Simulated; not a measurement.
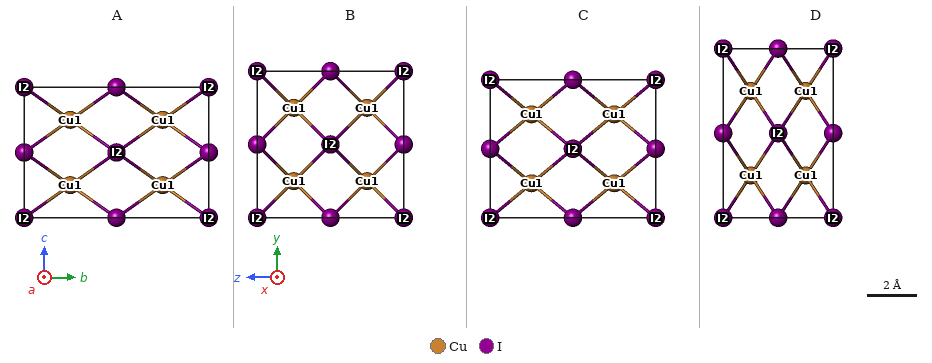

Energy scan for crystalline CuI (F-43m), in which the ratio of the cell's length along z to its lengths across, counted as 1 for the reference, is changed at fixed volume (a tetragonal or Bain path), with the atoms kept at their fractional coordinates. x, y and z are the Cartesian axes of the input. A ball-and-stick model of the conventional cell (4 times the calculation's cell), seen along the a axis. Lengths and directions refer to the drawn axes.

Level of theory: DFT PBE, scalar-relativistic, plane waves, PAW. Set-up: plane-wave cutoff 420 eV; k-point mesh 8 × 8 × 8; occupations gaussian; smearing width 0.05 eV; no spin polarisation. Energies (free energies at the smearing named) are counted from the cell as listed in its source, which wasn't relaxed.

**Order these geometries by energy, lowest first.**

Lowest first: B (the relative ratio 1.00, 0.0 meV/atom), C (the relative ratio 1.20, 40.5 meV/atom), D (the relative ratio 0.65, 126.6 meV/atom), A (the relative ratio 1.414, 168.3 meV/atom). Over the whole scan: the lowest computed point lies at the relative ratio 1.00 (0.0 meV/atom). At the ends of the scan the energy is 126.6 meV/atom (0.65) and 241.7 meV/atom (1.50). The distortion takes the space group from F-43m to I-4m2. At the relative ratio 1.50 the cell of the drawing goes a 6.063 → 5.297 Å, b 6.063 → 7.945 Å, c 6.063 → 5.297 Å.

Time and hardware: 13 of the runs behind this (PBE single point; inputs of 2 atoms) needed 2.8 to 7.8 s of wall time each (median 5.8 s), on one thread of Arm Neoverse V2. Launch command: `dft run input.yaml --threads 1 --pin off --max-ram 2560MiB --backend cpu --events-out ev --progress --plain --runs-dir out`. The hosts were shared with other jobs. The program was a development build.
